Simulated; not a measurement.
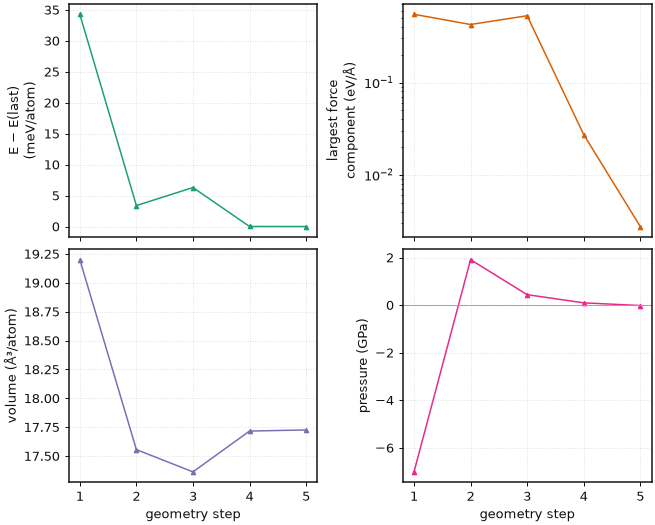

History of a geometry optimisation. The run: Sc2C (R-3m, 3 atoms in the cell), by DFT r2SCAN, scalar-relativistic, plane waves, PAW; cutoff 500 eV, 15×15×15 k-mesh, Gaussian smearing of 0.1 eV. Atoms and cell relax. A closing SCF on a freshly chosen basis isn't drawn.

The optimisation met its thresholds at geometry 5, counting the start as the first. The energy fell by about 34 meV/atom from the first step to the last. Step 3 went uphill and was rejected by the line search. The largest force component goes from about 0.55 eV/Å at the start to 2.8 × 10⁻³ eV/Å at the end. The volume shrinks from 19.2 to 17.7 Å³ per atom (−8 %), overshooting to 17.4 at step 3, as the pressure goes from −7 GPa to about 0 GPa.

Timing: the r2SCAN cell relaxation behind this (3 atoms in its input) took 2.3 min of wall time on one thread (processor not recorded). The program was a development build.
